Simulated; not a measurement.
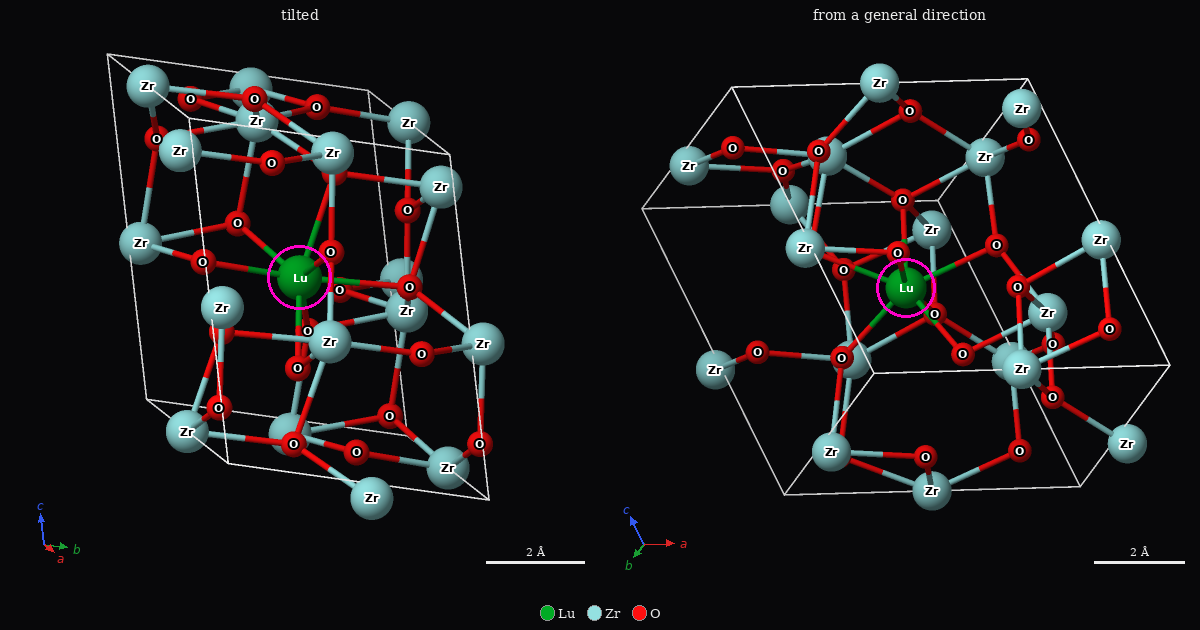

Structure drawing (ball-and-stick), viewed slightly off an axis and from a general direction. The box is the supercell; atoms on or close to its faces, edges and corners are drawn wherever they repeat. The host is ZrO$_{2}$, in a cell of 24 sites, and the cell carries a charge of -1. A ring marks the defect's site.

> What defect is present?

Lutetium on a zirconium site (a substitutional impurity). It is bonded to seven O at about 2.1 to 2.3 Å. Some metal-metal contacts may not be counted.

The atoms were relaxed in the host's cell with the program, DFT PBEsol, scalar-relativistic, plane waves, PAW.

Timing: the PBEsol relaxation behind this took 13 s of wall time on 8 threads of Intel Xeon Platinum 8581C (Emerald Rapids). Shared machine; development build.
